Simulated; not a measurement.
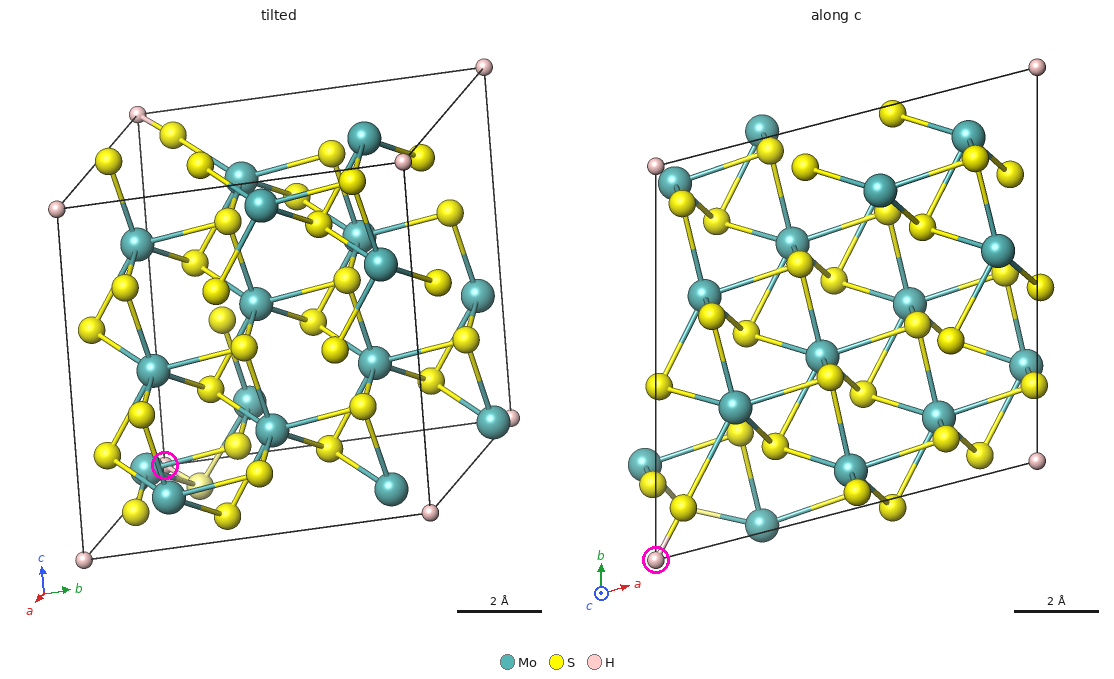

Drawn in the ball-and-stick manner and seen slightly off an axis and along the c axis. One simulation cell is framed, with atoms on its boundary repeated. The neighbours of the ringed atom that lie outside the box are added in fainter colours.

The composition is Mo13HS26.

Question: What lies around Mo?

Answer: Each Mo has six S in a distorted trigonal prismatic arrangement at about 2.4 to 2.7 Å. Some metal-metal contacts may not be counted.

Question: How do the bonded atoms link up through the crystal?

Answer: The contacts within bonding distance build Mo13HS26 layers parallel to (111).

It goes back to a structure listed in the Materials Project, repeated into a supercell with a point defect put in. The atoms were relaxed in a fixed cell with DFT PBE, scalar-relativistic, plane waves, PAW.

Timing: the PBE relaxation behind this (40 atoms in its input) took 15 min of wall time on 4 threads of Intel Xeon 6975P-C (Granite Rapids), with a peak memory of 3.8 GiB. The host was shared, so the time is rough. The program was a development build.
